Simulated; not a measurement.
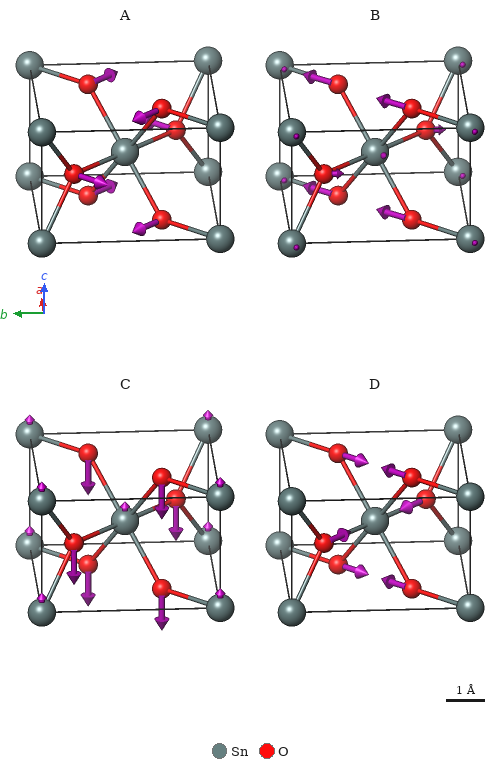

Four optical modes of a crystal of SnO₂ at the zone centre, in no order (one member of each degenerate set). The purple arrows are the displacements of the atoms (eigenvector over the root of the mass), of arbitrary overall length and sign. The picture is a ball-and-stick view of the cell of the calculation, seen from a free direction.

Level of theory: DFT PBE, scalar-relativistic, plane waves, PAW. Settings: plane-wave cutoff 420 eV; k-point mesh 6 × 6 × 8; occupations fixed; no spin polarisation.

Frequencies are those without the non-analytic (LO–TO) term.

Q: Rank the modes by frequency, softest first.

A: A (340 cm⁻¹), C (430 cm⁻¹), B (548 cm⁻¹), D (706 cm⁻¹). A, A₂g: The Sn atoms stay at rest; atoms of one kind move against one another, with no net shift of their sublattice; the O–Sn bond lengths don't change to first order, so for these it is a bending, tilting or sliding motion. C, A₂u: The O sublattice moves against the Sn sublattice, along c; it stretches short O–Sn bonds (2.09 Å); the kinetic energy is shared as O 79 %, Sn 21 %. B, E_u: It stretches the shortest O–Sn bonds (2.09 Å); the kinetic energy is shared as O 92 %, Sn 8 %. D, B₂g: The Sn atoms stay at rest; atoms of one kind move against one another, with no net shift of their sublattice; it stretches short O–Sn bonds (2.09 Å).

A run of the PBE phonon calculation behind this took 12 min of wall time on 2 threads of Arm Neoverse V2, with a peak memory of 1.7 GiB. The command was `dft run input.yaml --threads 2 --pin off --max-ram 6144MiB --backend cpu --events-out ev --progress --plain --runs-dir out`. The host was shared, so the time is rough. The program was a development build.
